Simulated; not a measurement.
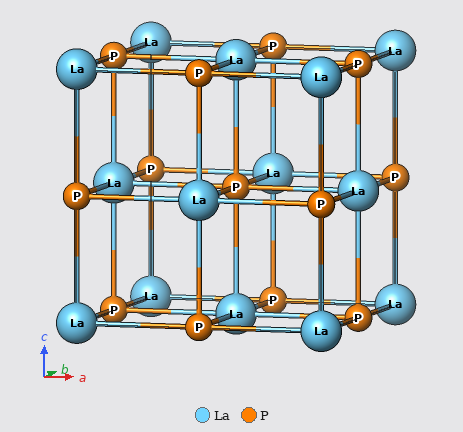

We look at a ball-and-stick model of the crystal slightly off an axis. Atoms at the boundary of the conventional unit cell (the box) are drawn once for each face, edge or corner they touch.

> Read off the composition.

LaP. The cell holds 4 La, 4 P, counting shared atoms by their share.

> Which Bravais lattice does it have?

Face-centred cubic.

> To which atoms is each P bonded?

Six La in an octahedral arrangement.

Its origin is a structure as deposited in the Crystallography Open Database. Earlier steps of the study, as a rule a relaxation of our own, may have changed the cell and positions, so they can lie some per cent off the listed ones. It was run through an electronic-structure code as a DFT input.

Time and hardware: the run behind this (2 atoms in its input) took 6 s on one thread of Intel Xeon Platinum 8259CL (Skylake/Cascade Lake), with a peak memory of 0.47 GiB. The host was shared, and the program was a development build.
